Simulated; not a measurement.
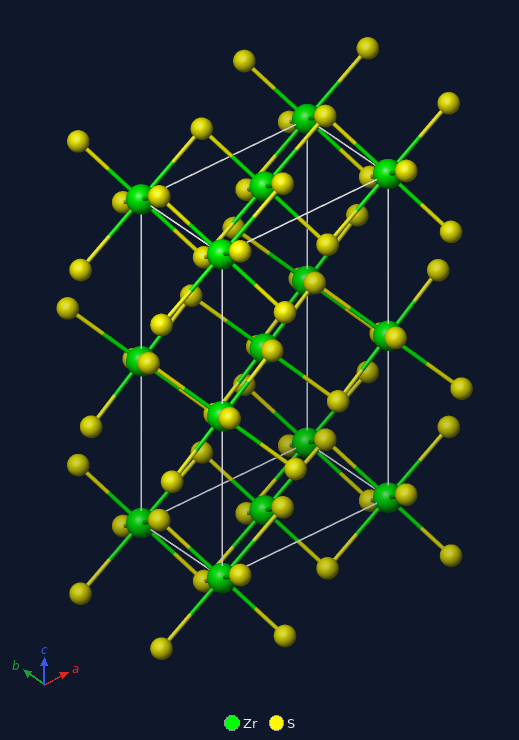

View from a general direction, drawn as a ball-and-stick model. One conventional unit cell is framed, with atoms on its boundary repeated. Some atoms of the next cells are drawn as well. Cell: a = 6.296 Å, b = 3.635 Å, c = 11.445 Å, α = 90.00°, β = 90.00°, γ = 90.00°.

What is this?

- The stoichiometry is ZrS2.
- It takes space group C2/m (No. 12) on a base-centred monoclinic lattice.
- The cell comprises 4 formula units: 4 Zr, 8 S.
- About every Zr there are six S in a distorted octahedral arrangement at about 2.4 to 2.7 Å. S is linked to three Zr in a trigonal pyramidal arrangement at about 2.4 to 2.7 Å. Some metal-metal contacts may not be counted.
- The contacts within bonding distance build ZrS2 layers parallel to (001).

The structure was taken from a structure as deposited in the Crystallography Open Database. The cell was then strained or its atoms displaced on purpose. A calculation with the program used it as input.

At this level of theory the cell isn't at rest (force components up to 1.7 eV/Å), so its distances can differ from those at equilibrium, the more so the softer the solid.

The PBE+D3(BJ) single point behind this (6 atoms in its input) took 15 s (wall time) on 2 threads of AMD EPYC 7R43 (Zen 3), with a peak memory of 0.77 GiB. Launch command: `dft run input.yaml --threads 2 --pin off --max-ram 5120MiB --backend cpu --events-out ev --progress --plain --runs-dir out`. The host was shared with other jobs. The program was a development build.
